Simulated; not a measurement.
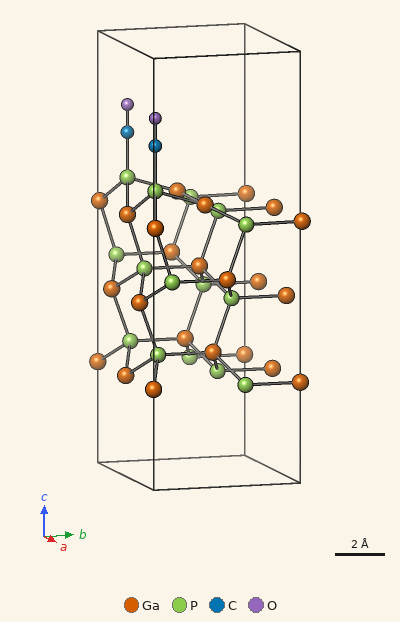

Fig. 1: The structure as given in the input (ball-and-stick view of the 2 × 1 repeat of the cell, with the vacuum cut short, seen slightly off an axis). An atom can appear more than once, as a periodic image.

Geometry relaxation of Ga6P6CO (part 1 of 3)

Ga6P6CO (slab, 14 atoms in the cell), computed with DFT PBEsol, scalar-relativistic, plane waves, PAW, no spin polarisation.

The structure derives from a Materials Project entry. The input holds or restrains some coordinates. It belongs to a series of runs on one base structure; here: CO put at a top P site.

## Output
```
Engine: dft, x86_64-unknown-linux-gnu
Pseudopotentials: kind: paw
Pseudopotential: Ga, paw, valence charge 13, recommended cutoff 420 eV (normal), Ga.paw
Pseudopotential: P, paw, valence charge 5, recommended cutoff 420 eV (normal), P.paw
Pseudopotential: C, paw, valence charge 4, recommended cutoff 420 eV (normal), C.paw
Pseudopotential: O, paw, valence charge 6, recommended cutoff 420 eV (normal), O.paw
Functional definition: PBEsol
  exchange = pbesol_x
  correlation = pbesol_c
Crystal: 14 atoms, lattice volume = 675.545 Å³
Basis set: ecut = 420 eV, 13281 PW (Γ), exchange–correlation on 54×90×384 points (8 copies of the dense FFT grid, shifted against one another)
Bands: 73, of which v1, the nominal top of the filled ones, is band 59 counted from 1 (58 counted from 0)
Symmetry: 2 space group operations
Space group: Pm (ITA 6), of the structure as read, at distance tolerance 8.8e-5 Å
k-points: 12 of 28 (time reversal used)
Non-local potential: Ga, projectors of the file, l = 0: 2, l = 1: 2, l = 2: 3, l = 3: 1
Non-local potential: P, projectors of the file, l = 0: 2, l = 1: 2, l = 2: 2
Non-local potential: C, projectors of the file, l = 0: 2, l = 1: 2, l = 2: 1
Non-local potential: O, projectors of the file, l = 0: 2, l = 1: 2, l = 2: 1
PAW form: soft (Blöchl's): semilocal exchange-correlation on the pseudo side does not see the compensation charge
PAW frozen core: Ga, regenerated for the run's functional, and the local potential with it (the file was generated under x = pbe(κ = 0.804, μ = 0.2195149727645171), c = pbe(β = 0.06672455060314922))
PAW frozen core: P, regenerated for the run's functional, and the local potential with it (the file was generated under x = pbe(κ = 0.804, μ = 0.2195149727645171), c = pbe(β = 0.06672455060314922))
PAW frozen core: C, regenerated for the run's functional, and the local potential with it (the file was generated under x = pbe(κ = 0.804, μ = 0.2195149727645171), c = pbe(β = 0.06672455060314922))
PAW frozen core: O, regenerated for the run's functional, and the local potential with it (the file was generated under x = pbe(κ = 0.804, μ = 0.2195149727645171), c = pbe(β = 0.06672455060314922))
PAW one-centre angular grid: Ga, 590 points (default); XC on 64 Gauss nodes
PAW one-centre angular grid: P, 110 points (default); XC on 64 Gauss nodes
PAW one-centre angular grid: C, 110 points (default); XC on 64 Gauss nodes
PAW one-centre angular grid: O, 110 points (default); XC on 64 Gauss nodes
Initial density: superposition of atomic densities (neutral atoms: chi_scale 0, normalization atom), corrected by the library's trained network
Initial wavefunctions: pseudopotential atomic-orbital guess
Functional: x = pbesol(κ = 0.804, μ = 0.12345679012345678), c = pbesol(β = 0.046)
SCF iter   1: F=—  HF=-27704.788304 eV  |F-HF|=—  |Δ(HF+E_count)|=         —  Δρ=6.14e-3  dr2=8.43e-1  ethr=1.77e-3  p=-0.038 e·Å  D=-1.02e-2 V/Å  ΔV_dip=0.29 eV  dr2_dipole=3.89e-2  V_vac-E_F(+/−)=5.01/4.73 eV  ⟨swp⟩=8.5  Hψ=4464  notcnv=0  defer=30
efield: sawtooth ramp at fractional position 0.9810 (placed from the atoms, in the widest stretch of the axis that holds none; the zero of the levels goes with the place), width 0.0400; the density the first Hamiltonian is built on has a dipole p = -0.038 e·Å; the dipole correction subtracts the counter field D = -1.02e-2 V/Å, which shifts the + side's vacuum level by +0.29 eV against the − side's; the planar-averaged density in the ramp window peaks in size at 7.0e-6 e/Å³
preconditioner: auto → LDOS  [insulator: Δε(μ)=0.105 eV  Ē_g=13.164 eV  σ=0.050 eV  W_gap=0.55  n_scr=108 (ndim 8)  ℏωp=15.4 eV  f_vac=0.568  D(μ)=6.55/eV (n_scr^D=24)  ε∞_Penn≈2.4  β→1.0]
SCF iter   2: F=—  HF=-27704.681357 eV  |F-HF|=—  |Δ(HF+E_count)|=   1.07e-1  Δρ=3.68e-3  dr2=2.22e-1  ethr=7.15e-4  p=0.037 e·Å  D=9.79e-3 V/Å  ΔV_dip=-0.27 eV  dr2_dipole=8.46e-2  V_vac-E_F(+/−)=4.42/4.69 eV  ⟨swp⟩=3.0  Hψ=1289  notcnv=0  defer=96
SCF iter   3: F=—  HF=-27704.672889 eV  |F-HF|=—  |Δ(HF+E_count)|=   8.47e-3  Δρ=2.14e-3  dr2=1.11e-1  ethr=1.88e-4  p=0.059 e·Å  D=1.58e-2 V/Å  ΔV_dip=-0.44 eV  dr2_dipole=1.41e-3  V_vac-E_F(+/−)=4.35/4.79 eV  ⟨swp⟩=2.4  Hψ=1489  notcnv=0  defer=96
SCF iter   4: F=—  HF=-27704.669608 eV  |F-HF|=—  |Δ(HF+E_count)|=   3.28e-3  Δρ=1.35e-3  dr2=4.09e-2  ethr=9.37e-5  p=0.056 e·Å  D=1.51e-2 V/Å  ΔV_dip=-0.42 eV  dr2_dipole=8.80e-3  V_vac-E_F(+/−)=4.30/4.72 eV  ⟨swp⟩=2.0  Hψ=1530  notcnv=0  defer=96
SCF iter   5: F=—  HF=-27704.665799 eV  |F-HF|=—  |Δ(HF+E_count)|=   3.81e-3  Δρ=6.83e-4  dr2=8.10e-3  ethr=3.47e-5  p=0.070 e·Å  D=1.88e-2 V/Å  ΔV_dip=-0.53 eV  dr2_dipole=1.37e-3  V_vac-E_F(+/−)=4.22/4.74 eV  ⟨swp⟩=2.0  Hψ=1539  notcnv=0  defer=96
SCF iter   6: F=—  HF=-27704.666227 eV  |F-HF|=—  |Δ(HF+E_count)|=   4.28e-4  Δρ=3.36e-4  dr2=1.66e-3  ethr=6.87e-6  p=0.073 e·Å  D=1.95e-2 V/Å  ΔV_dip=-0.54 eV  dr2_dipole=6.94e-5  V_vac-E_F(+/−)=4.20/4.74 eV  ⟨swp⟩=2.2  Hψ=1552  notcnv=0  defer=91
SCF iter   7: F=—  HF=-27704.666237 eV  |F-HF|=—  |Δ(HF+E_count)|=   1.02e-5  Δρ=1.63e-4  dr2=3.55e-4  ethr=1.40e-6  p=0.073 e·Å  D=1.95e-2 V/Å  ΔV_dip=-0.54 eV  dr2_dipole=2.88e-6  V_vac-E_F(+/−)=4.20/4.74 eV  ⟨swp⟩=2.1  Hψ=1485  notcnv=0  defer=91
SCF iter   8: F=—  HF=-27704.666231 eV  |F-HF|=—  |Δ(HF+E_count)|=   5.70e-6  Δρ=7.81e-5  dr2=1.14e-4  ethr=3.01e-7  p=0.074 e·Å  D=1.97e-2 V/Å  ΔV_dip=-0.55 eV  dr2_dipole=8.21e-6  V_vac-E_F(+/−)=4.20/4.75 eV  ⟨swp⟩=2.1  Hψ=1064  notcnv=0  defer=91
SCF iter   9: F=—  HF=-27704.666227 eV  |F-HF|=—  |Δ(HF+E_count)|=   3.80e-6  Δρ=3.84e-5  dr2=2.51e-5  ethr=9.64e-8  p=0.074 e·Å  D=1.98e-2 V/Å  ΔV_dip=-0.55 eV  dr2_dipole=7.40e-7  V_vac-E_F(+/−)=4.19/4.74 eV  ⟨swp⟩=2.0  Hψ=1188  notcnv=0  defer=91
SCF iter  10: F=-27704.666225 eV  HF=-27704.666227 eV  |F-HF|=2.55e-6  |Δ(HF+E_count)|=   1.14e-7  Δρ=2.18e-5  dr2=8.16e-6  ethr=1.91e-8  p=0.074 e·Å  D=1.99e-2 V/Å  ΔV_dip=-0.56 eV  dr2_dipole=8.13e-8  V_vac-E_F(+/−)=4.19/4.74 eV  ⟨swp⟩=23.3  Hψ=10619  notcnv=0
SCF 1 converged in 10 iterations: F = -27704.666225 eV  dr2 = 8.16e-6
  greatest PAW one-centre occupation: 0.995 electrons in one spin orbital (limit 2), on the Ga atom at site 0 (counted from 0), in its partial waves of l = 2
relax step   1: F+E_penalty+E_count = -27704.66622479 eV  Δ(F+E_penalty+E_count) = +0.000e0 eV  max|allowed force component| = 2.988e0 eV/Å  Δτ_max = 0.0000 Å  (10 SCF iters, dr2 threshold 2.25e-5 eV, accepted)
Initial density: handed on by an earlier stage of this run
Initial wavefunctions: those handed on with the density
iter 1 solved again at ethr=3.39e-4 eV; its pass at ethr=3.10e-3 eV (dr2=4.01e-1 eV) is discarded
SCF iter   1: F=—  HF=-27704.945182 eV  |F-HF|=—  |Δ(HF+E_count)|=         —  Δρ=6.33e-3  dr2=4.07e-1  ethr=3.39e-4  p=0.074 e·Å  D=1.99e-2 V/Å  ΔV_dip=-0.56 eV  dr2_dipole=1.45e-1  V_vac-E_F(+/−)=4.24/4.80 eV  ⟨swp⟩=1.9  Hψ=3525  notcnv=0  defer=85
efield: sawtooth ramp at fractional position 0.9810 (handed on by an earlier solve), width 0.0400; the density the first Hamiltonian is built on has a dipole p = 0.074 e·Å; the dipole correction subtracts the counter field D = 1.99e-2 V/Å, which shifts the + side's vacuum level by -0.56 eV against the − side's; the planar-averaged density in the ramp window peaks in size at 1.3e-6 e/Å³
preconditioner: auto → LDOS  [insulator: Δε(μ)=0.077 eV  Ē_g=13.159 eV  σ=0.050 eV  W_gap=0.63  n_scr=108 (ndim 8)  ℏωp=15.4 eV  f_vac=0.567  D(μ)=6.40/eV (n_scr^D=24)  ε∞_Penn≈2.4  β→1.0]
SCF iter   2: F=—  HF=-27704.912398 eV  |F-HF|=—  |Δ(HF+E_count)|=   3.28e-2  Δρ=3.27e-3  dr2=1.33e-1  ethr=3.39e-4  p=0.044 e·Å  D=1.19e-2 V/Å  ΔV_dip=-0.33 eV  dr2_dipole=9.04e-3  V_vac-E_F(+/−)=4.35/4.68 eV  ⟨swp⟩=3.0  Hψ=1606  notcnv=0  defer=85
SCF iter   3: F=—  HF=-27704.893837 eV  |F-HF|=—  |Δ(HF+E_count)|=   1.86e-2  Δρ=1.34e-3  dr2=4.30e-2  ethr=1.13e-4  p=0.049 e·Å  D=1.32e-2 V/Å  ΔV_dip=-0.37 eV  dr2_dipole=1.22e-2  V_vac-E_F(+/−)=4.35/4.72 eV  ⟨swp⟩=2.7  Hψ=1571  notcnv=0  defer=86
SCF iter   4: F=—  HF=-27704.892570 eV  |F-HF|=—  |Δ(HF+E_count)|=   1.27e-3  Δρ=8.08e-4  dr2=1.54e-2  ethr=3.65e-5  p=0.044 e·Å  D=1.18e-2 V/Å  ΔV_dip=-0.33 eV  dr2_dipole=1.89e-3  V_vac-E_F(+/−)=4.36/4.69 eV  ⟨swp⟩=1.2  Hψ=880  notcnv=0  defer=96
SCF iter   5: F=—  HF=-27704.891477 eV  |F-HF|=—  |Δ(HF+E_count)|=   1.09e-3  Δρ=4.21e-4  dr2=3.10e-3  ethr=1.30e-5  p=0.043 e·Å  D=1.16e-2 V/Å  ΔV_dip=-0.32 eV  dr2_dipole=2.15e-4  V_vac-E_F(+/−)=4.38/4.70 eV  ⟨swp⟩=2.0  Hψ=1514  notcnv=0  defer=96
SCF iter   6: F=—  HF=-27704.891197 eV  |F-HF|=—  |Δ(HF+E_count)|=   2.79e-4  Δρ=1.89e-4  dr2=4.93e-4  ethr=2.63e-6  p=0.042 e·Å  D=1.13e-2 V/Å  ΔV_dip=-0.32 eV  dr2_dipole=8.79e-6  V_vac-E_F(+/−)=4.39/4.70 eV  ⟨swp⟩=2.1  Hψ=1553  notcnv=0  defer=94
SCF iter   7: F=—  HF=-27704.891167 eV  |F-HF|=—  |Δ(HF+E_count)|=   3.04e-5  Δρ=9.74e-5  dr2=1.01e-4  ethr=8.47e-8  p=0.043 e·Å  D=1.14e-2 V/Å  ΔV_dip=-0.32 eV  dr2_dipole=5.27e-6  V_vac-E_F(+/−)=4.39/4.71 eV  ⟨swp⟩=21.5  Hψ=10599  notcnv=0
SCF iter   8: F=-27704.891174 eV  HF=-27704.891177 eV  |F-HF|=3.04e-6  |Δ(HF+E_count)|=   1.05e-5  Δρ=4.40e-5  dr2=2.26e-5  ethr=8.47e-8  p=0.043 e·Å  D=1.15e-2 V/Å  ΔV_dip=-0.32 eV  dr2_dipole=4.56e-7  V_vac-E_F(+/−)=4.39/4.71 eV  ⟨swp⟩=14.8  Hψ=8869  notcnv=0
SCF 2 converged in 8 iterations: F = -27704.891174 eV  dr2 = 2.26e-5
relax step   2: F+E_penalty+E_count = -27704.89117439 eV  Δ(F+E_penalty+E_count) = -2.249e-1 eV  max|allowed force component| = 2.205e0 eV/Å  Δτ_max = 0.1189 Å  (8 SCF iters, dr2 threshold 1.00e-4 eV, accepted)
[... from here on the SCF iterations and repeated set-up lines of each step are left out, up to the last step ...]
SCF 3 converged in 9 iterations: F = -27704.995329 eV  dr2 = 3.58e-5
relax step   3: F+E_penalty+E_count = -27704.99532851 eV  Δ(F+E_penalty+E_count) = -1.042e-1 eV  max|allowed force component| = 4.310e0 eV/Å  Δτ_max = 0.1911 Å  (9 SCF iters, dr2 threshold 1.00e-4 eV, accepted)
SCF 4 converged in 8 iterations: F = -27705.281418 eV  dr2 = 9.12e-5
relax step   4: F+E_penalty+E_count = -27705.28141794 eV  Δ(F+E_penalty+E_count) = -2.861e-1 eV  max|allowed force component| = 5.572e-1 eV/Å  Δτ_max = 0.1970 Å  (8 SCF iters, dr2 threshold 1.00e-4 eV, accepted)
SCF 5 converged in 9 iterations: F = -27705.364848 eV  dr2 = 8.15e-6
relax step   5: F+E_penalty+E_count = -27705.36484807 eV  Δ(F+E_penalty+E_count) = -8.343e-2 eV  max|allowed force component| = 4.663e-1 eV/Å  Δτ_max = 0.1980 Å  (9 SCF iters, dr2 threshold 1.94e-5 eV, accepted)
SCF 6 converged in 9 iterations: F = -27705.430232 eV  dr2 = 5.06e-6
relax step   6: F+E_penalty+E_count = -27705.43023165 eV  Δ(F+E_penalty+E_count) = -6.538e-2 eV  max|allowed force component| = 4.392e-1 eV/Å  Δτ_max = 0.1948 Å  (9 SCF iters, dr2 threshold 1.36e-5 eV, accepted)
SCF 7 converged in 8 iterations: F = -27705.477692 eV  dr2 = 2.36e-5
relax step   7: F+E_penalty+E_count = -27705.47769183 eV  Δ(F+E_penalty+E_count) = -4.746e-2 eV  max|allowed force component| = 3.989e-1 eV/Å  Δτ_max = 0.1932 Å  (8 SCF iters, dr2 threshold 1.00e-4 eV, accepted)
SCF 8 converged in 6 iterations: F = -27705.514696 eV  dr2 = 3.74e-5
relax step   8: F+E_penalty+E_count = -27705.51469633 eV  Δ(F+E_penalty+E_count) = -3.700e-2 eV  max|allowed force component| = 4.602e-1 eV/Å  Δτ_max = 0.1962 Å  (6 SCF iters, dr2 threshold 1.00e-4 eV, accepted)
SCF 9 converged in 6 iterations: F = -27705.570105 eV  dr2 = 4.16e-5
relax step   9: F+E_penalty+E_count = -27705.57010494 eV  Δ(F+E_penalty+E_count) = -5.541e-2 eV  max|allowed force component| = 5.380e-1 eV/Å  Δτ_max = 0.1949 Å  (6 SCF iters, dr2 threshold 1.00e-4 eV, accepted)
SCF 10 converged in 9 iterations: F = -27705.648348 eV  dr2 = 5.20e-6
relax step  10: F+E_penalty+E_count = -27705.64834819 eV  Δ(F+E_penalty+E_count) = -7.824e-2 eV  max|allowed force component| = 6.101e-1 eV/Å  Δτ_max = 0.1949 Å  (9 SCF iters, dr2 threshold 1.00e-4 eV, accepted)
SCF 11 converged in 9 iterations: F = -27705.753858 eV  dr2 = 4.48e-5
relax step  11: F+E_penalty+E_count = -27705.75385799 eV  Δ(F+E_penalty+E_count) = -1.055e-1 eV  max|allowed force component| = 6.969e-1 eV/Å  Δτ_max = 0.1948 Å  (9 SCF iters, dr2 threshold 1.00e-4 eV, accepted)
SCF 12 converged in 7 iterations: F = -27705.906721 eV  dr2 = 2.02e-5
relax step  12: F+E_penalty+E_count = -27705.90672096 eV  Δ(F+E_penalty+E_count) = -1.529e-1 eV  max|allowed force component| = 7.122e-1 eV/Å  Δτ_max = 0.2000 Å  (7 SCF iters, dr2 threshold 1.00e-4 eV, accepted)
SCF 13 converged in 7 iterations: F = -27706.099028 eV  dr2 = 1.55e-5
relax step  13: F+E_penalty+E_count = -27706.09902831 eV  Δ(F+E_penalty+E_count) = -1.923e-1 eV  max|allowed force component| = 9.331e-1 eV/Å  Δτ_max = 0.1942 Å  (7 SCF iters, dr2 threshold 1.00e-4 eV, accepted)
SCF 14 converged in 7 iterations: F = -27706.302161 eV  dr2 = 1.31e-5
relax step  14: F+E_penalty+E_count = -27706.30216069 eV  Δ(F+E_penalty+E_count) = -2.031e-1 eV  max|allowed force component| = 8.542e-1 eV/Å  Δτ_max = 0.1944 Å  (7 SCF iters, dr2 threshold 1.00e-4 eV, accepted)
SCF 15 converged in 7 iterations: F = -27706.538459 eV  dr2 = 6.86e-6
relax step  15: F+E_penalty+E_count = -27706.53845868 eV  Δ(F+E_penalty+E_count) = -2.363e-1 eV  max|allowed force component| = 7.260e-1 eV/Å  Δτ_max = 0.1948 Å  (7 SCF iters, dr2 threshold 1.00e-4 eV, accepted)
SCF 16 converged in 7 iterations: F = -27706.701179 eV  dr2 = 1.52e-5
relax step  16: F+E_penalty+E_count = -27706.70117906 eV  Δ(F+E_penalty+E_count) = -1.627e-1 eV  max|allowed force component| = 6.011e-1 eV/Å  Δτ_max = 0.2000 Å  (7 SCF iters, dr2 threshold 1.00e-4 eV, accepted)
SCF 17 converged in 7 iterations: F = -27706.803328 eV  dr2 = 7.38e-6
relax step  17: F+E_penalty+E_count = -27706.80332752 eV  Δ(F+E_penalty+E_count) = -1.021e-1 eV  max|allowed force component| = 3.804e-1 eV/Å  Δτ_max = 0.1930 Å  (7 SCF iters, dr2 threshold 1.00e-4 eV, accepted)
SCF 18 converged in 7 iterations: F = -27706.863856 eV  dr2 = 6.16e-6
relax step  18: F+E_penalty+E_count = -27706.86385598 eV  Δ(F+E_penalty+E_count) = -6.053e-2 eV  max|allowed force component| = 5.536e-1 eV/Å  Δτ_max = 0.1933 Å  (7 SCF iters, dr2 threshold 5.79e-5 eV, accepted)
SCF 19 converged in 7 iterations: F = -27706.920217 eV  dr2 = 6.29e-6
relax step  19: F+E_penalty+E_count = -27706.92021730 eV  Δ(F+E_penalty+E_count) = -5.636e-2 eV  max|allowed force component| = 6.089e-1 eV/Å  Δτ_max = 0.1951 Å  (7 SCF iters, dr2 threshold 1.00e-4 eV, accepted)
SCF 20 converged in 7 iterations: F = -27706.955206 eV  dr2 = 6.92e-6
relax step  20: F+E_penalty+E_count = -27706.95520610 eV  Δ(F+E_penalty+E_count) = -3.499e-2 eV  max|allowed force component| = 5.361e-1 eV/Å  Δτ_max = 0.1950 Å  (7 SCF iters, dr2 threshold 1.00e-4 eV, accepted)
SCF 21 converged in 7 iterations: F = -27706.987305 eV  dr2 = 6.03e-6
relax step  21: F+E_penalty+E_count = -27706.98730549 eV  Δ(F+E_penalty+E_count) = -3.210e-2 eV  max|allowed force component| = 1.442e-1 eV/Å  Δτ_max = 0.2000 Å  (7 SCF iters, dr2 threshold 1.00e-4 eV, accepted)
SCF 22 converged in 8 iterations: F = -27707.014899 eV  dr2 = 5.10e-7
relax step  22: F+E_penalty+E_count = -27707.01489920 eV  Δ(F+E_penalty+E_count) = -2.759e-2 eV  max|allowed force component| = 1.426e-1 eV/Å  Δτ_max = 0.1946 Å  (8 SCF iters, dr2 threshold 1.50e-6 eV, accepted)
SCF 23 converged in 10 iterations: F = -27707.025082 eV  dr2 = 1.54e-8
relax step  23: F+E_penalty+E_count = -27707.02508153 eV  Δ(F+E_penalty+E_count) = -1.018e-2 eV  max|allowed force component| = 9.052e-2 eV/Å  Δτ_max = 0.1940 Å  (10 SCF iters, dr2 threshold 1.47e-6 eV, accepted)
SCF 24 converged in 7 iterations: F = -27707.029338 eV  dr2 = 1.53e-6
relax step  24: F+E_penalty+E_count = -27707.02933816 eV  Δ(F+E_penalty+E_count) = -4.257e-3 eV  max|allowed force component| = 1.679e-1 eV/Å  Δτ_max = 0.0879 Å  (7 SCF iters, dr2 threshold 3.30e-6 eV, accepted)
SCF 25 converged in 6 iterations: F = -27707.031166 eV  dr2 = 1.02e-5
relax step  25: F+E_penalty+E_count = -27707.03116636 eV  Δ(F+E_penalty+E_count) = -1.828e-3 eV  max|allowed force component| = 2.302e-1 eV/Å  Δτ_max = 0.0938 Å  (6 SCF iters, dr2 threshold 1.14e-5 eV, accepted)
SCF 26 converged in 5 iterations: F = -27707.031804 eV  dr2 = 1.65e-5
relax step  26: F+E_penalty+E_count = -27707.03180447 eV  Δ(F+E_penalty+E_count) = -6.381e-4 eV  max|allowed force component| = 3.098e-2 eV/Å  Δτ_max = 0.0440 Å  (5 SCF iters, dr2 threshold 5.30e-5 eV, accepted)
SCF 27 converged in 6 iterations: F = -27707.031813 eV  dr2 = 2.28e-8
relax step  27: F+E_penalty+E_count = -27707.03181299 eV  Δ(F+E_penalty+E_count) = -8.524e-6 eV  max|allowed force component| = 3.103e-2 eV/Å  Δτ_max = 0.0000 Å  (6 SCF iters, accepted)
```

Cost: the PBEsol relaxation behind this (14 atoms in its input) needed 23 min on 2 threads of Intel Xeon at 2.7 GHz, with a peak memory of 1.3 GiB. Command: `dft run input.yaml --threads 2 --pin off --max-ram 5120MiB --backend cpu --events-out ev --progress --plain --runs-dir out`. The host was shared, so the time is rough. The program was a development build.
